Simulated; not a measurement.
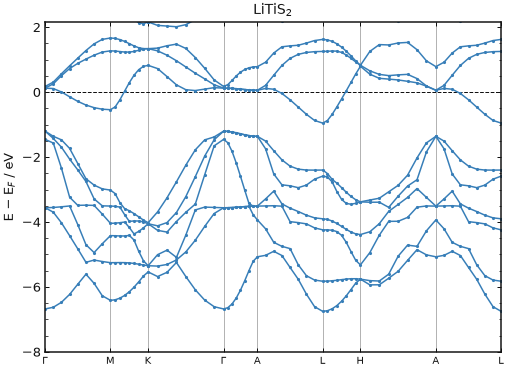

Band structure. Energies are counted from the Fermi level. The path runs straight from each named point to the next.

System: LiTiS₂, space group P-3m1, 4 atoms in the cell.

DFT, PBE, PAW with the program's default frozen-core files, scalar-relativistic, no spin polarisation, 11×11×6 k mesh, 420 eV cutoff, Fermi-Dirac smearing of 0.05 eV.

Is there a gap at the Fermi level?

Answer. A metal: 1 band crosses the Fermi level along this path.

Which levels at M lie nearest to the Fermi level?

Answer. At M the nearest levels lie 0.54 eV below and 1.27 eV above the Fermi level.

The cell is at 9 GPa in this functional.

The run behind this (4 atoms in its input) needed 31 s on one thread (processor not recorded). The program was a development build.
